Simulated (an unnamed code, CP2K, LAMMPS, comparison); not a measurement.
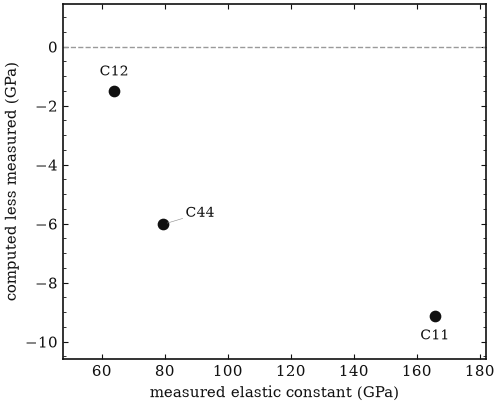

Caption: Comparison of calculated and measured values of the elastic constant for Si (diamond cubic), space group Fd-3m (No. 227). The deviations are plotted against the measured values.

The measurement: picosecond acoustics phonon imaging; bulk crystal.

Where a cell is printed it is the start; the values come from the cell relaxed at the level named.

The mean deviation, computed less measured, is −5.6 GPa and the mean absolute deviation 5.6 GPa; every computed value is too low. The largest miss is that of C11: 156.6 computed against 165.7 GPa measured. The values, computed (measured): C11 156.6 (165.7); C12 62.4 (63.9); C44 73.5 (79.5).

Method: density functional and related methods for the ideal system with static nuclei, beside a published experiment (unnamed code).

measurement temperature 300 K; method PBEsol; wave cutoff 420 eV; k mesh 12x12x12.

Structure:
```
CELL_PARAMETERS angstrom
0.00000 2.71356 2.71356
2.71356 0.00000 2.71356
2.71356 2.71356 0.00000
ATOMIC_POSITIONS crystal
Si 0.75000 0.75000 0.75000
Si 0.50000 0.50000 0.50000
```

Keep in mind: about the measurement of C11: Fit of group-velocity curves to imaging pattern; fast transverse mode not detected; values printed as those used for the overlaid curves, close to literature ultrasonic values; same tensor component in the cubic axes; adiabatic room-temperature value beside the static one, though the printed value is close to the literature ultrasonic one; about the measurement of C12: Fit of group-velocity curves to imaging pattern; fast transverse mode not detected; values printed as those used for the overlaid curves, close to literature ultrasonic values; same tensor component in the cubic axes; adiabatic room-temperature value beside the static one, though the printed value is close to the literature ultrasonic one; about the measurement of C44: Fit of group-velocity curves to imaging pattern; fast transverse mode not detected; values printed as those used for the overlaid curves, close to literature ultrasonic values; same tensor component in the cubic axes; adiabatic room-temperature value beside the static one, though the printed value is close to the literature ultrasonic one.

Notes kept with the whole set of runs made for this paper; some concern runs or levels that aren't shown here:
- Warning in the output of PBE, cutoff lowered to 240 eV elastic on 10×10×10: Warning: basis.ecutwfc = 240 eV is below the records' recommended 420 eV, and the density's cutoff is lower with it unless basis.ecutrho_ratio is high enough to keep the records' density cutoff: compare with a run at a higher cutoff
- Levels with a program named in square brackets are cheap methods (force fields, semi-empirical and tight-binding models, small bases), run as shipped; force fields were fitted by their makers to measured properties of such substances, so their agreement is no prediction.
- Some levels began from another cell of the same structure; their results are brought to the same axes.
- The levels marked 'coarse k mesh' or 'cutoff lowered' are unconverged on purpose, to show what the saving costs.
- The runs used are flagged as follows: the cutoff lies below the one recommended for the datasets (PBE, cutoff lowered to 240 eV elastic on 10×10×10).
- A check of the database entry that serves as start cell says: about 0.1 % short. It is no reference to that extent; relaxed levels don't depend on it.

Time and hardware: PBE single point in the unnamed code (6 runs), 0.91 to 1.2 s each on 2 threads; PBE cell relaxation in the unnamed code (3 runs), 0.91 to 1.9 s each on one thread; PBEsol cell relaxation in the unnamed code, 1.7 s on 2 threads; PBE+D3(BJ) cell relaxation in the unnamed code, 5.5 s on one thread; PBE elastic-constant run in the unnamed code (3 runs), 4.8 to 30 s each on one thread; PBEsol elastic-constant run in the unnamed code, 64 s on one thread. This isn't a like-for-like benchmark. Some hosts were shared with other jobs. The unnamed code was a development build.
